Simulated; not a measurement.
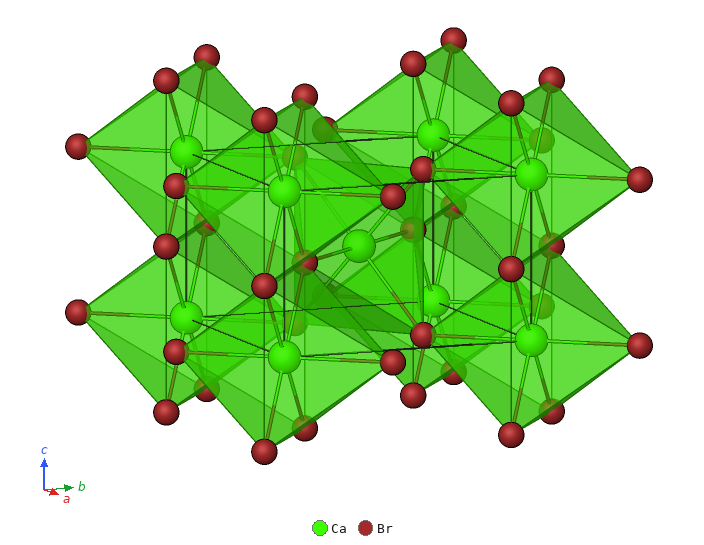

A polyhedral rendering, viewed slightly off an axis. The conventional unit cell is outlined; an atom on or near a face, edge or corner is repeated at each equivalent position. Some neighbours outside the box are added.

CaBr$_{2}$, space group Pnnm (No. 58), a = 6.710 Å, b = 6.969 Å, c = 4.387 Å, α = 90.00°, β = 90.00°, γ = 90.00°. Provenance: a structure as deposited in the Crystallography Open Database. Earlier steps of the study may have refined or changed the cell and positions. It was the input of a calculation with the program.

This one geometry was computed with an electronic-structure code (DFT, plane waves, PAW) at four levels of theory: r2SCAN, LDA, PBE and PBE with spin-orbit coupling.

**Which level gives the highest pressure at this volume, and what does that say about its equilibrium volume?**

Highest: PBE (0.0 GPa) and PBE with spin-orbit coupling (0.0 GPa), which points to the largest equilibrium volume. Lowest, with the smallest volume: LDA (-2.9 GPa). Levels within 0.5 GPa of each other can't be told apart.

**How does the band gap change with the level of theory?**

LDA: a gap of 4.20 eV, direct; PBE with spin-orbit coupling: a gap of 4.50 eV, direct; PBE: a gap of 4.55 eV, direct; r2SCAN: a gap of 5.11 eV, direct.

**Collect the results in a table.**

| level | cutoff (eV) | k-mesh of the run's cell | gap (eV) | pressure (GPa) |
| --- | --- | --- | --- | --- |
| r2SCAN | 500 | 4×4×6 | 5.11 | -0.7 |
| LDA | 420 | 4×4×6 | 4.20 | -2.9 |
| PBE | 420 | 4×4×6 | 4.55 | 0.0 |
| PBE with spin-orbit coupling | 420 | 4×4×6 | 4.50 | 0.0 |

Gaps are taken on the k-mesh, the band path or extra points of each run.

Wall time of the runs with 6 atoms in the input: LDA single point, 2.1 min; PBE single point, 2.3 min; r2SCAN single point, 3.4 min; PBE single point with spin-orbit coupling, 5.7 min. They ran on one thread of Intel Xeon Platinum 8488C (Sapphire Rapids). Launch command: `dft run input.yaml --threads 1 --pin off --max-ram 2560MiB --backend cpu --events-out ev --progress --plain --runs-dir out`. Each time covers all that its run computed. The hosts were shared with other jobs. The program was a development build.
